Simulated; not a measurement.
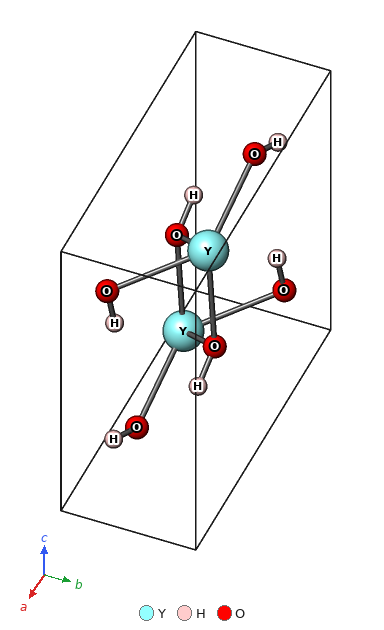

The figure gives a ball-and-stick picture of the atoms, viewed along [111]. The wireframe shows the conventional unit cell.

Cell constants: a = 6.33 Å, b = 3.51 Å, c = 6.44 Å, α = 90.00°, β = 118.48°, γ = 90.00°.

Sticks mark H–O up to 1.27 Å, O–Y up to 3.03 Å (cut-off distances).

**Read off the composition.**

YH$_{3}$O$_{3}$. The cell holds 2 Y, 6 H, 6 O, counting shared atoms by their share.

**In how many dimensions do the bonds extend?**

The bonds build a three-dimensional framework.

The structure comes from a structure listed in the Materials Project. Earlier steps of the study may have refined or changed the cell and positions. The program was used for an electronic-structure calculation on it.

Run time: the run behind this (14 atoms in its input) took 12 s (wall time) on one thread of Intel Xeon Platinum 8375C (Ice Lake), with a peak memory of 0.54 GiB. The host was shared with other jobs. The program was a development build.
